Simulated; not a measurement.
# Run report: WSi2, geometry relaxation (part 1 of 2)

- system: WSi2 (P6₂22, 9 atoms in the cell)
- method: DFT r2SCAN, scalar-relativistic, plane waves, PAW, no spin polarisation

The structure derives from a Materials Project entry. Figures and captions count atoms from 1; the log counts them from 0 in places.

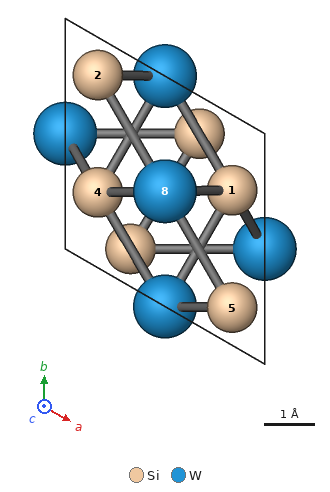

*The structure as given in the input (ball-and-stick view of the cell of the calculation, along the c axis; atoms are numbered from 1 in the order of the input). An atom can appear more than once, as a periodic image.*

Near neighbours in the periodic cell (some may lie outside the picture): Si has 5 Si at 2.57 to 2.69 Å and 5 W at 2.59 to 2.69 Å; W has 10 Si at 2.59 to 2.69 Å.

Results in brief:

- outcome: converged
- space group (tolerance 0.01 Å): P6₂22 (180)
- electrons treated: 66
- free energy: −35028.4560 eV
- Fermi energy: 17.563 eV
- gap on the k-point mesh: 0.12 eV
- pressure: −0.01 GPa
- final volume: 120.05 Å³
- largest force (length of the vector) at the end: 0.003 eV/Å
- final cell: a = 4.580 Å, b = 4.580 Å, c = 6.609 Å, α = 90.00°, β = 90.00°, γ = 120.00°
- hardware: 2 threads of Arm Neoverse V2, 24 GiB of memory available, shared host
- wall time: 3.3 min (CPU time 6.5 min)
- peak memory: 0.82 GiB

Spin–orbit coupling is left out, which matters for W.

The input:
```yaml
crystal:
  lattice:
    - [4.6168523821, 0.0, 0.0]
    - [-2.3084261911, 3.9983114484, 0.0]
    - [0.0, 0.0, 6.653222]
  atoms:
    - { symbol: Si, position: [0.836374, 0.672748, 0.5] }
    - { symbol: Si, position: [0.163626, 0.836374, 0.83333333] }
    - { symbol: Si, position: [0.672748, 0.836374, 0.16666667] }
    - { symbol: Si, position: [0.163626, 0.327252, 0.5] }
    - { symbol: Si, position: [0.836374, 0.163626, 0.83333333] }
    - { symbol: Si, position: [0.327252, 0.163626, 0.16666667] }
    - { symbol: W, position: [0.0, 0.5, 0.16666667] }
    - { symbol: W, position: [0.5, 0.5, 0.83333333] }
    - { symbol: W, position: [0.5, 0.0, 0.5] }
basis:
  ecutwfc: 500
kpoints:
  mp_grid: { grid: [12, 12, 6] }
hamiltonian:
  xc: r2scan
scf:
  occupations: { method: gaussian, width: 0.01 }
output:
  forces: true
  stress: true
  eigenvalues: true
  write_density: true
  write_potential: true
  elf: true
  volumetric_format: npy
relax:
  adjacent_minimum: "off"
  f_tol: 0.005
  max_steps: 80
  cell: { stress_tol: 0.05 }
```

Command:
```bash
dft run input.yaml --threads 2 --pin off --max-ram 5120MiB --backend cpu --events-out ev --progress --plain --runs-dir out
```

What the program printed:
```
Engine: dft, aarch64-unknown-linux-gnu
Pseudopotentials: kind: paw
Pseudopotential: Si, paw, valence charge 4, recommended cutoff 500 eV (meta_gga), Si.paw
Pseudopotential: W, paw, valence charge 14, recommended cutoff 500 eV (meta_gga), W.paw
Functional definition: r2SCAN
  parameter k0 = 0.174
  parameter k1 = 0.065
  parameter a1 = 4.9479
  exchange = r2scan_x(k0 = k0, k1 = k1, a1 = a1)
  correlation = r2scan_c
Crystal: 9 atoms, lattice volume = 122.816 Å³
Basis set: ecut = 500 eV, 3139 PW (Γ), exchange–correlation on 144×144×200 points (64 copies of the dense FFT grid, shifted against one another)
Bands: 42, of which v1, the nominal top of the filled ones, is band 33 counted from 1 (32 counted from 0)
Symmetry: 12 space group operations
Space group: P6222 (ITA 180), of the structure as read, at distance tolerance 5.0e-5 Å
k-points: 76 of 864 (time reversal used)
Non-local potential: Si, projectors of the file, l = 0: 2, l = 1: 2, l = 2: 2
Non-local potential: W, projectors of the file, l = 0: 3, l = 1: 2, l = 2: 2, l = 3: 1
PAW form: soft (Blöchl's): semilocal exchange-correlation on the pseudo side does not see the compensation charge
PAW frozen core: Si, regenerated for the run's functional (the file was generated under x = pbe(κ = 0.804, μ = 0.2195149727645171), c = pbe(β = 0.06672455060314922))
PAW frozen core: W, regenerated for the run's functional (the file was generated under x = pbe(κ = 0.804, μ = 0.2195149727645171), c = pbe(β = 0.06672455060314922))
PAW one-centre angular grid: Si, 302 points (default); XC on 160 Gauss nodes
PAW one-centre angular grid: W, 590 points (default); XC on 160 Gauss nodes
Initial density: superposition of atomic densities (neutral atoms: chi_scale 0, normalization atom), corrected by the library's trained network
Initial wavefunctions: pseudopotential atomic-orbital guess
Functional: x = r2scan, c = r2scan; τ floored in thin density (d = 2e-4 eV/Å³)
SCF iter   1: F=—  HF=-35028.293908 eV  |F-HF|=—  |Δ(HF+E_count)|=         —  Δρ=1.41e-2  dr2=3.99e-1  dr2_τ=2.67e-1  ethr=1.77e-3  ⟨swp⟩=7.1  Hψ=14698  notcnv=0
preconditioner: auto → Resta (q_TF=auto, 2.460 Å⁻¹)  ε∞=8.5  [insulator: Δε(μ)=0.137 eV  Ē_g=7.918 eV  σ=0.010 eV  W_gap=1.00  n_scr=34 (ndim 8)  ℏωp=21.7 eV  f_vac=0.000  D(μ)=0.00/eV (n_scr^D=0)  ε∞_Penn≈8.5]
SCF iter   2: F=—  HF=-35028.403029 eV  |F-HF|=—  |Δ(HF+E_count)|=   1.09e-1  Δρ=5.58e-3  dr2=2.39e-2  dr2_τ=9.35e-3  ethr=6.04e-4  ⟨swp⟩=2.7  Hψ=5388  notcnv=0  defer=205
SCF iter   3: F=—  HF=-35028.409384 eV  |F-HF|=—  |Δ(HF+E_count)|=   6.35e-3  Δρ=2.90e-3  dr2=6.37e-3  dr2_τ=2.84e-4  ethr=3.62e-5  ⟨swp⟩=3.0  Hψ=5030  notcnv=0  defer=205
SCF iter   4: F=—  HF=-35028.410446 eV  |F-HF|=—  |Δ(HF+E_count)|=   1.06e-3  Δρ=2.66e-4  dr2=9.01e-5  dr2_τ=2.83e-6  ethr=9.66e-6  ⟨swp⟩=2.0  Hψ=5065  notcnv=0  defer=205
SCF iter   5: F=—  HF=-35028.410454 eV  |F-HF|=—  |Δ(HF+E_count)|=   7.68e-6  Δρ=3.80e-5  dr2=1.42e-6  dr2_τ=3.89e-7  ethr=1.36e-7  ⟨swp⟩=2.0  Hψ=4615  notcnv=0  defer=205
SCF iter   6: F=-35028.410455 eV  HF=-35028.410455 eV  |F-HF|=1.13e-7  |Δ(HF+E_count)|=   1.51e-6  Δρ=9.59e-6  dr2=8.60e-8  dr2_τ=6.11e-9  ethr=1.52e-10  ⟨swp⟩=16.6  Hψ=25168  notcnv=0
SCF 1 converged in 6 iterations: F = -35028.410455 eV  dr2 = 8.60e-8
  greatest PAW one-centre occupation: 0.999 electrons in one spin orbital (limit 2), on the W atom at site 7 (counted from 0), in its partial waves of l = 0
relax step   1: F+E_penalty+E_count = -35028.41045517 eV  Δ(F+E_penalty+E_count) = +0.000e0 eV  max|allowed force component| = 4.728e-3 eV/Å  Δτ_max = 0.0000 Å  P = -5.154 GPa  Ω = 122.816 Å³  (6 SCF iters, dr2 threshold 1.00e-7 eV, accepted)
Crystal: 9 atoms, lattice volume = 118.728 Å³
Basis set: ecut = 500 eV, 2983 PW (Γ), exchange–correlation on 144×144×200 points (64 copies of the dense FFT grid, shifted against one another)
Initial density: handed on by an earlier stage of this run
Initial wavefunctions: those handed on with the density
iter 1 solved again at ethr=1.47e-5 eV; its pass at ethr=3.10e-3 eV (dr2=9.68e-3 eV) is discarded
SCF iter   1: F=—  HF=-35028.379845 eV  |F-HF|=—  |Δ(HF+E_count)|=         —  Δρ=1.98e-3  dr2=9.21e-3  dr2_τ=7.72e-2  ethr=1.47e-5  ⟨swp⟩=3.7  Hψ=15551  notcnv=0
preconditioner: auto → Resta (q_TF=auto, 2.474 Å⁻¹)  ε∞=8.3  [insulator: Δε(μ)=0.123 eV  Ē_g=8.192 eV  σ=0.010 eV  W_gap=1.00  n_scr=22 (ndim 8)  ℏωp=22.1 eV  f_vac=0.000  D(μ)=0.00/eV (n_scr^D=0)  ε∞_Penn≈8.3]
SCF iter   2: F=—  HF=-35028.445126 eV  |F-HF|=—  |Δ(HF+E_count)|=   6.53e-2  Δρ=9.59e-4  dr2=8.75e-4  dr2_τ=3.59e-4  ethr=1.39e-5  ⟨swp⟩=3.2  Hψ=6832  notcnv=0
SCF iter   3: F=—  HF=-35028.445273 eV  |F-HF|=—  |Δ(HF+E_count)|=   1.47e-4  Δρ=6.02e-4  dr2=2.69e-4  dr2_τ=1.29e-5  ethr=1.33e-6  ⟨swp⟩=2.5  Hψ=4824  notcnv=0
SCF iter   4: F=—  HF=-35028.445381 eV  |F-HF|=—  |Δ(HF+E_count)|=   1.08e-4  Δρ=8.82e-5  dr2=1.99e-5  dr2_τ=1.54e-6  ethr=4.07e-7  ⟨swp⟩=2.0  Hψ=5379  notcnv=0
SCF iter   5: F=—  HF=-35028.445378 eV  |F-HF|=—  |Δ(HF+E_count)|=   2.35e-6  Δρ=2.36e-5  dr2=9.92e-7  dr2_τ=1.14e-8  ethr=3.01e-8  ⟨swp⟩=2.5  Hψ=4592  notcnv=0
SCF iter   6: F=-35028.445379 eV  HF=-35028.445379 eV  |F-HF|=2.32e-8  |Δ(HF+E_count)|=   5.65e-7  Δρ=4.89e-6  dr2=2.37e-8  dr2_τ=2.58e-9  ethr=1.36e-9  ⟨swp⟩=11.3  Hψ=23503  notcnv=0
SCF 2 converged in 6 iterations: F = -35028.445379 eV  dr2 = 2.37e-8
  greatest PAW one-centre occupation: 0.999 electrons in one spin orbital (limit 2), on the W atom at site 8 (counted from 0), in its partial waves of l = 0
relax step   2: F+E_penalty+E_count = -35028.44537885 eV  Δ(F+E_penalty+E_count) = -3.492e-2 eV  max|allowed force component| = 6.678e-2 eV/Å  Δτ_max = 0.0030 Å  P = +2.701 GPa  Ω = 118.728 Å³  energy of the carried Pulay correction = +9.913e-4 eV  (6 SCF iters, dr2 threshold 9.00e-7 eV, accepted)
Crystal: 9 atoms, lattice volume = 120.100 Å³
Basis set: ecut = 500 eV, 3091 PW (Γ), exchange–correlation on 144×144×200 points (64 copies of the dense FFT grid, shifted against one another)
iter 1 solved again at ethr=2.63e-6 eV; its pass at ethr=3.10e-3 eV (dr2=1.74e-3 eV) is discarded
SCF iter   1: F=—  HF=-35028.448348 eV  |F-HF|=—  |Δ(HF+E_count)|=         —  Δρ=7.60e-4  dr2=1.43e-3  dr2_τ=9.30e-3  ethr=2.63e-6  ⟨swp⟩=3.2  Hψ=15114  notcnv=0
preconditioner: auto → Resta (q_TF=auto, 2.469 Å⁻¹)  ε∞=8.3  [insulator: Δε(μ)=0.122 eV  Ē_g=8.120 eV  σ=0.010 eV  W_gap=1.00  n_scr=22 (ndim 8)  ℏωp=22.0 eV  f_vac=0.000  D(μ)=0.00/eV (n_scr^D=0)  ε∞_Penn≈8.3]
SCF iter   2: F=—  HF=-35028.456594 eV  |F-HF|=—  |Δ(HF+E_count)|=   8.25e-3  Δρ=3.50e-4  dr2=1.24e-4  dr2_τ=5.49e-5  ethr=2.17e-6  ⟨swp⟩=2.3  Hψ=6206  notcnv=0
SCF iter   3: F=—  HF=-35028.456612 eV  |F-HF|=—  |Δ(HF+E_count)|=   1.73e-5  Δρ=2.18e-4  dr2=3.61e-5  dr2_τ=1.43e-6  ethr=1.88e-7  ⟨swp⟩=2.7  Hψ=4796  notcnv=0
SCF iter   4: F=—  HF=-35028.456624 eV  |F-HF|=—  |Δ(HF+E_count)|=   1.24e-5  Δρ=3.67e-5  dr2=3.53e-6  dr2_τ=2.32e-7  ethr=5.47e-8  ⟨swp⟩=2.0  Hψ=4788  notcnv=0
SCF iter   5: F=-35028.456623 eV  HF=-35028.456623 eV  |F-HF|=3.34e-8  |Δ(HF+E_count)|=   5.41e-7  Δρ=9.25e-6  dr2=1.70e-7  dr2_τ=1.71e-9  ethr=1.36e-9  ⟨swp⟩=12.0  Hψ=23991  notcnv=0
SCF 3 converged in 5 iterations: F = -35028.456623 eV  dr2 = 1.70e-7
  greatest PAW one-centre occupation: 0.999 electrons in one spin orbital (limit 2), on the W atom at site 6 (counted from 0), in its partial waves of l = 0
relax step   3: F+E_penalty+E_count = -35028.45662336 eV  Δ(F+E_penalty+E_count) = -1.124e-2 eV  max|allowed force component| = 9.281e-3 eV/Å  Δτ_max = 0.0028 Å  P = -0.109 GPa  Ω = 120.100 Å³  energy of the carried Pulay correction = +6.549e-4 eV  (5 SCF iters, dr2 threshold 9.00e-7 eV, accepted)
Crystal: 9 atoms, lattice volume = 120.046 Å³
iter 1 solved again at ethr=4.37e-9 eV; its pass at ethr=3.10e-3 eV (dr2=2.88e-6 eV) is discarded
SCF iter   1: F=—  HF=-35028.456659 eV  |F-HF|=—  |Δ(HF+E_count)|=         —  Δρ=3.59e-5  dr2=2.49e-6  dr2_τ=1.37e-5  ethr=4.37e-9  ⟨swp⟩=2.5  Hψ=14142  notcnv=0
preconditioner: auto → Resta (q_TF=auto, 2.469 Å⁻¹)  ε∞=8.3  [insulator: Δε(μ)=0.125 eV  Ē_g=8.122 eV  σ=0.010 eV  W_gap=1.00  n_scr=22 (ndim 8)  ℏωp=22.0 eV  f_vac=0.000  D(μ)=0.00/eV (n_scr^D=0)  ε∞_Penn≈8.3]
SCF iter   2: F=—  HF=-35028.456672 eV  |F-HF|=—  |Δ(HF+E_count)|=   1.31e-5  Δρ=2.42e-5  dr2=1.12e-6  dr2_τ=2.53e-8  ethr=3.77e-9  ⟨swp⟩=2.0  Hψ=5471  notcnv=0
SCF iter   3: F=—  HF=-35028.456672 eV  |F-HF|=—  |Δ(HF+E_count)|=   2.02e-7  Δρ=9.83e-6  dr2=1.45e-7  dr2_τ=2.98e-8  ethr=1.70e-9  ⟨swp⟩=2.0  Hψ=4570  notcnv=0
SCF iter   4: F=-35028.456672 eV  HF=-35028.456672 eV  |F-HF|=1.31e-8  |Δ(HF+E_count)|=   1.21e-8  Δρ=3.00e-6  dr2=1.97e-8  dr2_τ=1.21e-9  ethr=6.14e-11  ⟨swp⟩=8.7  Hψ=19277  notcnv=0
SCF 4 converged in 4 iterations: F = -35028.456672 eV  dr2 = 1.97e-8
relax step   4: F+E_penalty+E_count = -35028.45667163 eV  Δ(F+E_penalty+E_count) = -4.827e-5 eV  max|allowed force component| = 2.565e-3 eV/Å  Δτ_max = 0.0004 Å  P = -0.007 GPa  Ω = 120.046 Å³  energy of the carried Pulay correction = +6.678e-4 eV  (4 SCF iters, dr2 threshold 4.05e-8 eV, accepted)
Initial wavefunctions: pseudopotential atomic-orbital guess (no wavefunctions were taken with the density)
iter 1 solved again at ethr=2.62e-7 eV; its pass at ethr=3.10e-3 eV (dr2=1.73e-4 eV) is discarded
SCF iter   1: F=—  HF=-35028.456020 eV  |F-HF|=—  |Δ(HF+E_count)|=         —  Δρ=4.60e-5  dr2=2.89e-7  dr2_τ=3.38e-6  ethr=2.62e-7  ⟨swp⟩=3.7  Hψ=23349  notcnv=0
SCF iter   2: F=—  HF=-35028.456020 eV  |F-HF|=—  |Δ(HF+E_count)|=   2.52e-7  Δρ=2.40e-5  dr2=7.43e-8  dr2_τ=1.13e-7  ethr=4.37e-10  ⟨swp⟩=3.0  Hψ=6340  notcnv=0
SCF iter   3: F=—  HF=-35028.456020 eV  |F-HF|=—  |Δ(HF+E_count)|=   1.05e-7  Δρ=1.51e-6  dr2=1.26e-9  dr2_τ=4.60e-10  ethr=1.13e-10  ⟨swp⟩=2.1  Hψ=5481  notcnv=0
SCF iter   4: F=-35028.456020 eV  HF=-35028.456020 eV  |F-HF|=1.02e-10  |Δ(HF+E_count)|=  6.84e-10  Δρ=3.56e-7  dr2=6.08e-11  dr2_τ=2.37e-11  ethr=1.00e-12  ⟨swp⟩=7.8  Hψ=16717  notcnv=0
SCF 5 converged in 4 iterations: F = -35028.456020 eV  dr2 = 6.08e-11
relax step   5: F+E_penalty+E_count = -35028.45601991 eV  Δ(F+E_penalty+E_count) = +6.517e-4 eV  max|allowed force component| = 2.582e-3 eV/Å  Δτ_max = 0.0000 Å  P = -0.008 GPa  Ω = 120.046 Å³  stress off target by 1.60e-2 GPa  SCF on the basis re-selected at this cell (its energy is not comparable with the rows above)  (4 SCF iters)
```

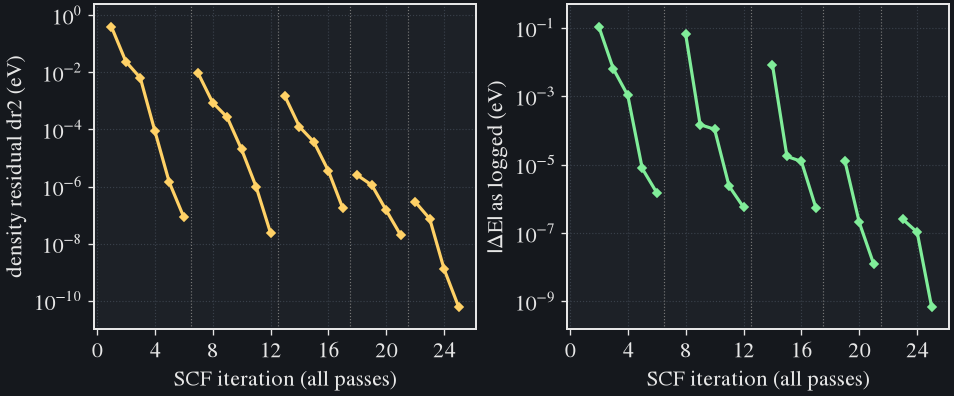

*Convergence of the self-consistent field: density residual dr2 and size of the energy change against the SCF iteration. The dotted lines part the SCF passes of the relaxation: geometry steps, rejected trials and re-solves on a re-selected basis.*

The 5 passes take 4 to 6 iterations each, 25 in all.

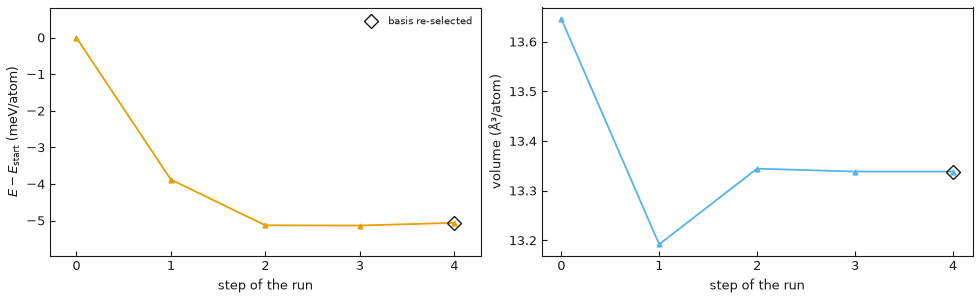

*Progress of the relaxation, step by step (the first geometry is step 0 here and step 1 in the log).*
